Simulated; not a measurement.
# PbS: what the fields show

Input

```
crystal:
  lattice:
    - [0.02965, 2.979825, 2.979825]
    - [2.979825, 0.02965, 2.979825]
    - [2.979825, 2.979825, 0.02965]
  atoms:
    - { symbol: Pb, position: [0.0, 0.0, 0.0] }
    - { symbol: S, position: [0.5, 0.5, 0.5] }
kpoints:
  mp_grid: { grid: [8, 8, 8] }
scf:
  occupations: { method: fermi_dirac, width: 0.01 }
hamiltonian:
  xc: pbe
  pseudopotentials: { kind: paw }
output:
  forces: true
  stress: true
  eigenvalues: true
  efg: { contact_densities: true }
  write_density: true
  write_potential: true
  elf: true
  volumetric_format: npy
```

Command:

```sh
dft run input.yaml --threads 1 --pin off --max-ram 3072MiB --backend cpu --events-out ev --progress --plain --runs-dir out
```

Below, planes, directions and counts refer to the conventional cell (a = 4.17 Å, b = 4.17 Å, c = 10.37 Å, α = 90.00°, β = 90.00°, γ = 120.00°).

Space group R-3m; changed on purpose from its base cell (equal xy, yz and zx shear strains of +1 %, PAW files); computed pressure about 2 GPa in this cell.

Computed with DFT, PBE, PAW with the program's default frozen-core files, scalar-relativistic.

Core electrons are frozen (PAW), and the valence fields are smoothed inside the atomic spheres.

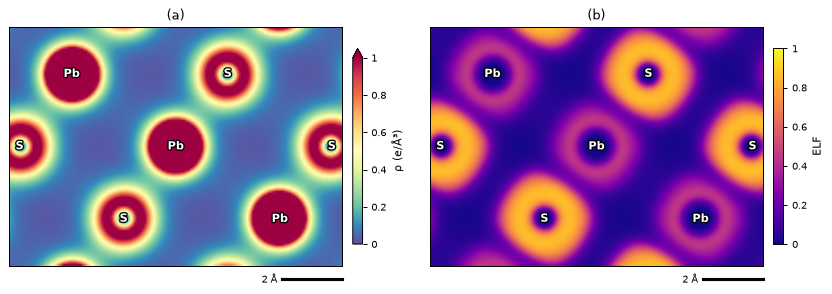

Figure 1. (a) valence pseudo-density; (b) electron localisation function on the (110) plane of the conventional cell.

**Interpret the plot.**

The section cuts through Pb and S sites. Pb–S (2.97 Å): ρ is about 0.22 e/Å³ halfway; the ELF peaks at about 0.85 in the valence shell of S, 0.8 Å from its nucleus, and drops to about 0.20 between the two atoms. Between the atoms the lowest density in this plane is 0.02 e/Å³.

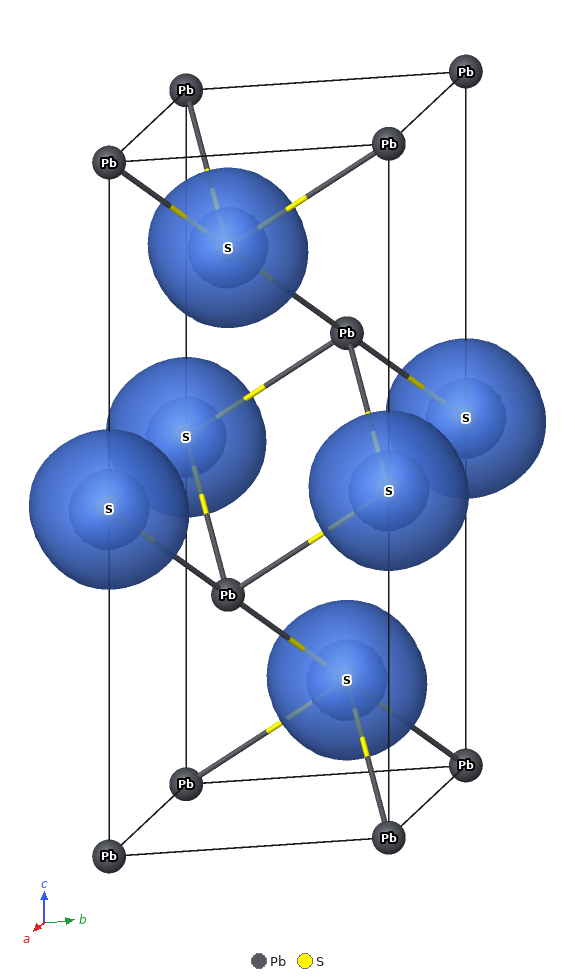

Figure 2. Isosurface of the ELF at 0.75 (blue), seen slightly off an axis. Only the valence region is drawn (cores and ρ < 0.01 e/Å³ removed). Sticks mark near contacts.

**What do the ELF domains correspond to?**

The ELF exceeds this value in three regions wrapped around S (the valence shell of each), counted in one cell of 6 atoms. Any copies at cell faces, edges or corners count once.

Cost: the run behind this (2 atoms in its input) needed 6.1 s of wall time on one thread of Arm Neoverse V1, with a peak memory of 0.41 GiB. The host was shared, so the time is rough. The program was a development build.
